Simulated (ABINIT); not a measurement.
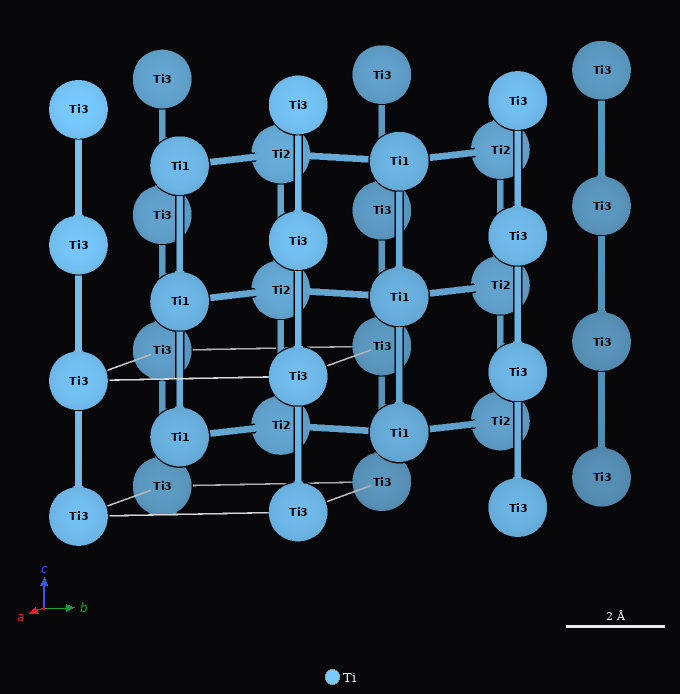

Figure 1. The input geometry (ball-and-stick view of the cell of the calculation, repeated 1 × 2 × 3, seen slightly off an axis; atoms are numbered from 1 in the order of the input).

Run report: Ti, positron calculation (part 1 of 2)

Ti (P6/mmm, 3 atoms in the cell), computed with Kohn-Sham DFT of a periodic cell, PBE, JTH PAW PBE v2.0, no spin polarisation (ABINIT 10.8.3).

The structure derives from a Materials Project entry.

## Log
```
.Version 10.8.3 of ABINIT
 DATASET    1 : space group P6/m m m (#191); Bravais hP (primitive hexag.)
================================================================================
 Values of the parameters that define the memory need for DATASET  1.
     intxc =       0    ionmov =       0      iscf =      17    lmnmax =      18
     lnmax =       6     mgfft =      30  mpssoang =       3    mqgrid =    3001
     natom =       3  nloc_mem =       2    nspden =       1   nspinor =       1
    nsppol =       1      nsym =      24    n1xccc =       1    ntypat =       1
    occopt =       4   xclevel =       2
       mpw =         785          nfft =       16200          nkpt =          20
 PAW method is used; the additional fine FFT grid is defined by:
   mgfftf=        40    nfftf =     43200
================================================================================
================================================================================

 DATASET    2 : space group P6/m m m (#191); Bravais hP (primitive hexag.)
================================================================================
 Values of the parameters that define the memory need for DATASET  2.
     intxc =       0    ionmov =       0      iscf =      17    lmnmax =      18
     lnmax =       6     mgfft =      30  mpssoang =       3    mqgrid =    3001
     natom =       3  nloc_mem =       2    nspden =       1   nspinor =       1
    nsppol =       1      nsym =      24    n1xccc =       1    ntypat =       1
    occopt =       2   xclevel =       2
       mpw =         386          nfft =       16200          nkpt =           1
 PAW method is used; the additional fine FFT grid is defined by:
   mgfftf=        40    nfftf =     43200
================================================================================
================================================================================

--------------------------------------------------------------------------------
------------- Echo of variables that govern the present computation ------------
--------------------------------------------------------------------------------
 -outvars: echo values of preprocessed input variables --------
            acell      1.8897261259E+00  1.8897261259E+00  1.8897261259E+00 Bohr
              amu      4.78800000E+01
             ecut      1.30000000E+01 Hartree
           getden1          0
           getden2          1
              ixc          11
      ixcpositron1          1
      ixcpositron2         11
           jdtset        1    2
           kptopt1          1
           kptopt2          0
         kptrlatt        5    0    0      0    5    0      0    0    6
          kptrlen1     3.20449658E+01
          kptrlen2     3.00000000E+01
            natom           3
            nband1         22
            nband2          1
           ndtset           2
            ngfft          30      30      18
          ngfftdg          40      40      27
             nkpt1         20
             nkpt2          1
            nstep          80
             nsym          24
           ntypat           1
           occopt1          4
           occopt2          2
        optforces1          2
        optforces2          0
        optstress1          1
        optstress2          0
        pawecutdg      2.60000000E+01 Hartree
         positron1          0
         positron2          1
           prtden1          1
           prtden2          0
        prtebands           0
           prteig           0
            prtwf           0
            rprim      4.5673748306E+00  0.0000000000E+00  0.0000000000E+00
                      -2.2836874153E+00  3.9554626319E+00  0.0000000000E+00
                       0.0000000000E+00  0.0000000000E+00  2.8262442700E+00
           shiftk1     0.00000000E+00  0.00000000E+00  0.00000000E+00
           shiftk2     5.00000000E-01  5.00000000E-01  5.00000000E-01
          spgroup         191
           toldfe1     0.00000000E+00 Hartree
           toldfe2     1.00000000E-09 Hartree
           tolvrs1     1.00000000E-10
           tolvrs2     0.00000000E+00
           tsmear1     4.99790782E-03 Hartree
           tsmear2     1.00000000E-02 Hartree
            typat      1  1  1
           useylm           1
           xangst      2.2836874153E+00  1.3184875440E+00  1.4131221350E+00
                      -8.4513411650E-17  2.6369750879E+00  1.4131221350E+00
                       0.0000000000E+00  0.0000000000E+00  0.0000000000E+00
            xcart      4.3155437721E+00  2.4915803585E+00  2.6704138176E+00
                      -1.5970720199E-16  4.9831607170E+00  2.6704138176E+00
                       0.0000000000E+00  0.0000000000E+00  0.0000000000E+00
             xred      6.6666666667E-01  3.3333333333E-01  5.0000000000E-01
                       3.3333333333E-01  6.6666666667E-01  5.0000000000E-01
                       0.0000000000E+00  0.0000000000E+00  0.0000000000E+00
            znucl       22.00000

================================================================================

 chkinp: Checking input parameters for consistency, jdtset=   1.

 chkinp: Checking input parameters for consistency, jdtset=   2.

================================================================================
== DATASET  1 ==================================================================

--- !DatasetInfo
iteration_state: {dtset: 1, }
dimensions: {natom: 3, nkpt: 20, mband: 22, nsppol: 1, nspinor: 1, nspden: 1, mpw: 785, }
cutoff_energies: {ecut:  13.0, pawecutdg:  26.0, }
electrons: {nelect:   3.60000000E+01, charge:   0.00000000E+00, occopt:   4.00000000E+00, tsmear:   4.99790782E-03, }
meta: {optdriver: 0, ionmov: 0, optcell: 0, iscf: 17, paral_kgb: 0, }
...

 Exchange-correlation functional for the present dataset will be:
  GGA: Perdew-Burke-Ernzerhof functional - ixc=11
  J.P.Perdew, K.Burke, M.Ernzerhof, PRL 77, 3865 (1996)

 Real(R)+Recip(G) space primitive vectors, cartesian coordinates (Bohr,Bohr^-1):
 R(1)=  8.6310875  0.0000000  0.0000000  G(1)=  0.1158603  0.0668919  0.0000000
 R(2)= -4.3155438  7.4747411  0.0000000  G(2)=  0.0000000  0.1337839  0.0000000
 R(3)=  0.0000000  0.0000000  5.3408276  G(3)=  0.0000000  0.0000000  0.1872369
 Unit cell volume ucvol=  3.4456427E+02 bohr^3
 Angles (23,13,12)=  9.00000000E+01  9.00000000E+01  1.20000000E+02 degrees

 Coarse grid specifications (used for wave-functions):

 getcut: wavevector=  0.0000  0.0000  0.0000  ngfft=  30  30  18
         ecut(hartree)=     13.000   => boxcut(ratio)=   2.07648

 Fine grid specifications (used for densities):

 getcut: wavevector=  0.0000  0.0000  0.0000  ngfft=  40  40  27
         ecut(hartree)=     26.000   => boxcut(ratio)=   2.01903

--- Pseudopotential description ------------------------------------------------
- pspini: atom type   1  psp file is ./Ti.GGA_PBE-JTH.xml
 Pseudopotential format is: paw10
 basis_size (lnmax)=  6 (lmn_size= 18), orbitals=   0   0   1   1   2   2
 Spheres core radius: rc_sph= 2.30802695
 Shapefunction is BESSEL type: shapef(r,l)=aa(1,l)*jl(q(1,l)*r)+aa(2,l)*jl(q(2,l)*r)
 Radius for shape functions =  2.01037111
 Compensation charge density is not taken into account in XC energy/potential

   2.75351742E+03                                ecore*ucvol(ha*bohr**3)
--------------------------------------------------------------------------------

================================================================================

--- !BeginCycle
iteration_state: {dtset: 1, }
solver: {iscf: 17, nstep: 80, nline: 4, wfoptalg: 10, }
tolerances: {tolvrs: 1.00E-10, }
...

     iter   Etot(hartree)      deltaE(h)  residm     nres2
 ETOT  1  -172.74159307859    -1.727E+02 7.304E+00 6.314E+00
 ETOT  2  -175.97088827939    -3.229E+00 5.333E-02 4.809E+00
 ETOT  3  -175.94826359018     2.262E-02 6.913E-02 3.900E-01
 ETOT  4  -175.95825529106    -9.992E-03 8.241E-02 2.786E+00
 ETOT  5  -175.94958805405     8.667E-03 2.721E-02 3.734E-02
 ETOT  6  -175.95040082901    -8.128E-04 1.444E-02 1.575E-02
 ETOT  7  -175.95042210510    -2.128E-05 3.373E-03 5.613E-04
 ETOT  8  -175.95044561597    -2.351E-05 3.672E-03 1.299E-04
 ETOT  9  -175.95045101232    -5.396E-06 5.102E-03 3.917E-05
 ETOT 10  -175.95045207113    -1.059E-06 3.783E-03 5.841E-06
 ETOT 11  -175.95045233336    -2.622E-07 3.761E-03 3.143E-07
 ETOT 12  -175.95045240027    -6.690E-08 2.202E-03 7.562E-07
 ETOT 13  -175.95045241241    -1.214E-08 1.708E-03 4.069E-08
 ETOT 14  -175.95045241587    -3.460E-09 9.275E-04 7.352E-09
 ETOT 15  -175.95045241671    -8.368E-10 6.166E-04 1.410E-09
 ETOT 16  -175.95045241691    -1.973E-10 3.419E-04 2.069E-10
 ETOT 17  -175.95045241696    -5.647E-11 2.053E-04 1.889E-12

 At SCF step   17       nres2   =  1.89E-12 < tolvrs=  1.00E-10 =>converged.

 Cartesian components of stress tensor (hartree/bohr^3)
  sigma(1 1)= -2.33203377E-05  sigma(3 2)=  0.00000000E+00
  sigma(2 2)= -2.33203376E-05  sigma(3 1)=  0.00000000E+00
  sigma(3 3)= -4.89875594E-05  sigma(2 1)=  0.00000000E+00

--- !ResultsGS
iteration_state: {dtset: 1, }
comment   : Summary of ground state results
lattice_vectors:
- [  8.6310875,   0.0000000,   0.0000000, ]
- [ -4.3155438,   7.4747411,   0.0000000, ]
- [  0.0000000,   0.0000000,   5.3408276, ]
lattice_lengths: [   8.63109,    8.63109,    5.34083, ]
lattice_angles: [ 90.000,  90.000, 120.000, ] # degrees, (23, 13, 12)
lattice_volume:   3.4456427E+02
convergence: {deltae: -5.647E-11, res2:  1.889E-12, residm:  2.053E-04, diffor: null, }
etotal    :  -1.75950452E+02
entropy   :   0.00000000E+00
fermie    :   2.84421102E-01
cartesian_stress_tensor: # hartree/bohr^3
- [ -2.33203377E-05,   0.00000000E+00,   0.00000000E+00, ]
- [  0.00000000E+00,  -2.33203376E-05,   0.00000000E+00, ]
- [  0.00000000E+00,   0.00000000E+00,  -4.89875594E-05, ]
pressure_GPa:   9.3783E-01
xred      :
- [  6.6667E-01,   3.3333E-01,   5.0000E-01, Ti]
- [  3.3333E-01,   6.6667E-01,   5.0000E-01, Ti]
- [  0.0000E+00,   0.0000E+00,   0.0000E+00, Ti]
cartesian_forces: # hartree/bohr
- [  1.55985280E-29,   9.00581437E-30,  -0.00000000E+00, ]
- [ -1.55985280E-29,  -9.00581437E-30,  -0.00000000E+00, ]
- [ -0.00000000E+00,  -0.00000000E+00,  -0.00000000E+00, ]
force_length_stats: {min:   0.00000000E+00, max:   1.80116287E-29, mean:   1.20077525E-29, }
...

 Integrated electronic density in atomic spheres:
 ------------------------------------------------
 Atom  Sphere_radius  Integrated_density
    1        2.30803         10.22371033
    2        2.30803         10.22371033
    3        2.30803         10.11107157

================================================================================

 ----iterations are completed or convergence reached----

 Mean square residual over all n,k,spin=   13.673E-07; max=  20.528E-05
 reduced coordinates (array xred) for    3 atoms
       0.666666666667      0.333333333333      0.500000000000
       0.333333333333      0.666666666667      0.500000000000
       0.000000000000      0.000000000000      0.000000000000
 rms dE/dt=  6.3466E-29; max dE/dt=  1.3463E-28; dE/dt below (all hartree)
    1      -0.000000000000      0.000000000000      0.000000000000
    2       0.000000000000      0.000000000000      0.000000000000
    3       0.000000000000      0.000000000000      0.000000000000

 cartesian coordinates (angstrom) at end:
    1      2.28368741530000     1.31848754396667     1.41312213500000
    2     -0.00000000000000     2.63697508793333     1.41312213500000
    3      0.00000000000000     0.00000000000000     0.00000000000000

 cartesian forces (hartree/bohr) at end:
    1      0.00000000000000     0.00000000000000    -0.00000000000000
    2     -0.00000000000000    -0.00000000000000    -0.00000000000000
    3     -0.00000000000000    -0.00000000000000    -0.00000000000000
 frms,max,avg= 8.4907632E-30 1.5598528E-29   0.000E+00  0.000E+00  0.000E+00 h/b
```

The command was `abinit run.abi > log 2>&1`.
